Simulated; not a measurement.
System: Re (slab).

```
Re
1.0
     2.76864    0.00000    0.00000
     0.00000    2.76864    0.00000
     0.00000    0.00000   17.91545
Re
3
Cartesian
  1.3843 1.3843 6.9999
  0.0000 0.0000 8.8617
  1.3843 1.3843 10.7238
```

Computed without spin polarisation.

Method: DFT PBE, scalar-relativistic, plane waves, PAW.

What will maps of the valence pseudo-density and electron localisation function show?

Answer. Re–Re (2.77 Å): ρ is about 0.41 e/Å³ halfway; the ELF is about 0.40 at the midpoint.

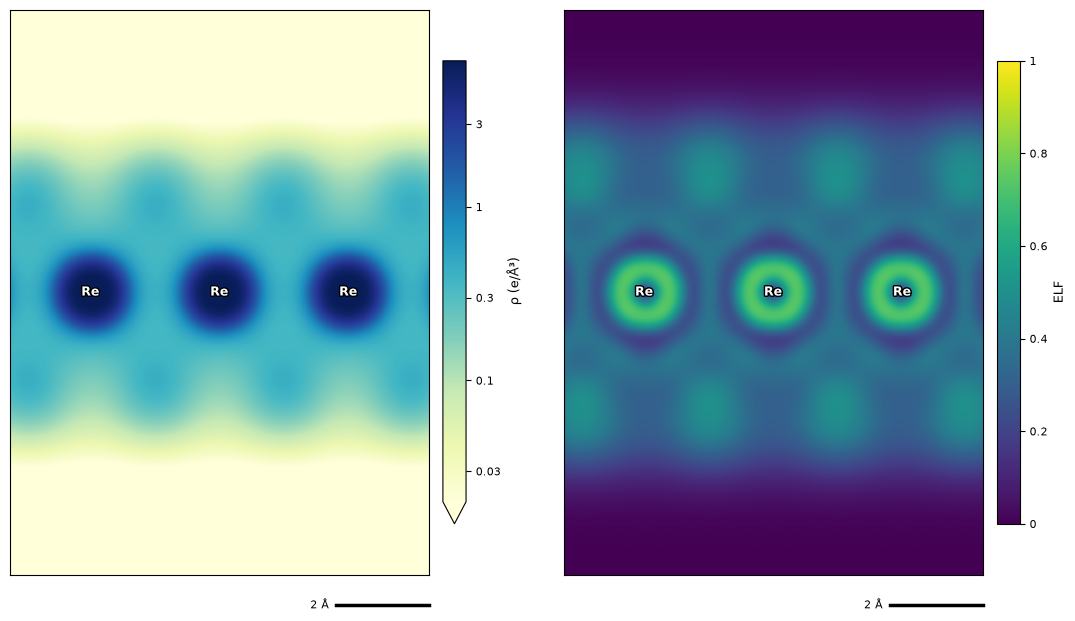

Computed valence pseudo-density and electron localisation function on the (100) plane of the calculation cell, a cut from vacuum to vacuum, in this order. 

A run of the PBE relaxation behind this (3 atoms in its input) took 38 s on one thread of Arm Neoverse V2, with a peak memory of 0.35 GiB. The host was shared, so the time is rough. The program was a development build.
